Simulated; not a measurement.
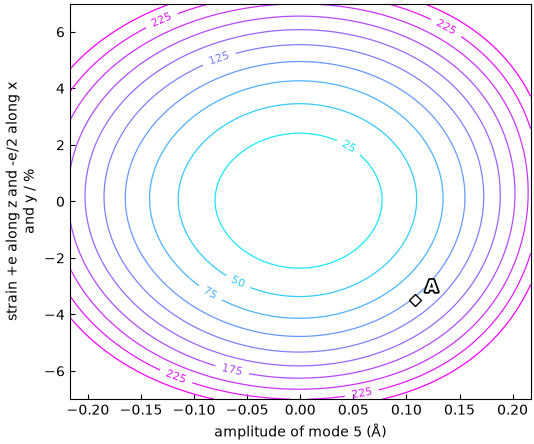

CaMg₂As₂ (P-3m1, No. 164; 5 atoms in the cell). The energy is mapped over a normal mode and a strain (zone-centre modes of the 5-atom cell of this scan) (x along [1 0 0], y along [1 2 0], z along [0 0 1] of the conventional cell). Coordinates scanned: (1) amplitude of mode 5 (111 cm⁻¹), largest displacement in the unstrained cell; (2) strain +e along z and -e/2 along x and y. Nothing is relaxed (the pattern is fixed in fractional coordinates). The scan uses a 5 × 5 grid. Points are written as (first, second). Energies: meV per cell, counted from the lowest grid point. Level of theory: DFT PBEsol, scalar-relativistic, plane waves, PAW. Settings: cutoff 520 eV, k-mesh 9×9×4 in the order of the run's cell vectors, gaussian smearing 0.05 eV, no spin polarisation.

Drawn: contour lines labelled in meV (none above 250), the point A. Between grid points the surface is interpolated.

Is A at rest? If not, where is it pushed?

A, at (0.108 Å, −3.5 %), is not a stationary point. The computed force is 950 meV for each Å towards smaller values of the first coordinate and 32 meV for each 1 % towards larger values of the second coordinate.

The run behind this (5 atoms in its input) needed 5.4 min of wall time on one thread of AMD EPYC 9R14 (Zen 4). Command: `dft run input.yaml --threads 1 --pin off --max-ram 2048MiB --backend cpu --events-out ev --progress --plain --runs-dir out`. The host was shared, and the program was a development build.
